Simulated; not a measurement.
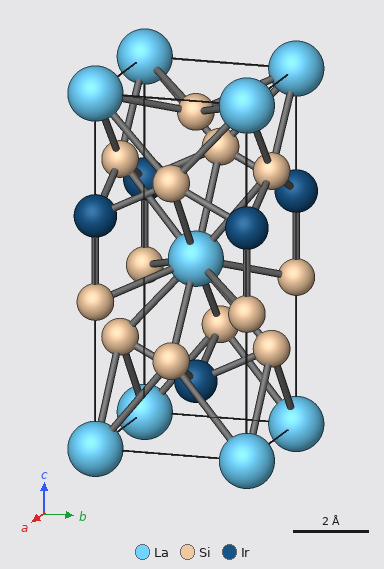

A ball-and-stick rendering, viewed slightly off an axis. The parallelepiped is the conventional unit cell.

LaSi3Ir, space group I4mm (No. 107), a = 4.300 Å, b = 4.300 Å, c = 9.889 Å, α = 90.00°, β = 90.00°, γ = 90.00°. It goes back to a structure as deposited in the Crystallography Open Database. Earlier steps of the study, as a rule a relaxation of our own, may have changed the cell and positions, so they can lie some per cent off the listed ones. An electronic-structure calculation with the program was run on it.

This one geometry was computed with an electronic-structure code (DFT, plane waves, PAW) at four levels of theory: PBE with spin-orbit coupling, PBEsol, r2SCAN and LDA.

Which level gives the highest pressure at this volume, and what does that say about its equilibrium volume?

Highest: PBE with spin-orbit coupling (-0.1 GPa), which points to the largest equilibrium volume. Lowest, with the smallest volume: LDA (-6.2 GPa). Levels within 0.5 GPa of each other can't be told apart.

How does the band gap change with the level of theory?

All levels give a metal.

Collect the results in a table.

| level | cutoff (eV) | k-mesh of the run's cell | gap (eV) | pressure (GPa) |
| --- | --- | --- | --- | --- |
| PBE with spin-orbit coupling | 420 | 10×10×10 | metal | -0.1 |
| PBEsol | 420 | 10×10×10 | metal | -3.9 |
| r2SCAN | 500 | 10×10×10 | metal | -1.2 |
| LDA | 420 | 10×10×10 | metal | -6.2 |

Gaps are taken on the k-mesh, the band path or extra points of each run.

Wall times with 5 atoms in the input: PBEsol single point, 4.3 s; LDA single point, 4.5 s; r2SCAN single point, 8.5 s; PBE single point with spin-orbit coupling, 29 s. They ran on 4 threads of Intel Xeon 6975P-C (Granite Rapids). Launch command: `dft run input.yaml --threads 4 --pin off --max-ram 8192MiB --backend cpu --events-out ev --progress --plain --runs-dir out`. Each time covers all that its run computed. The hosts were shared with other jobs. The program was a development build.
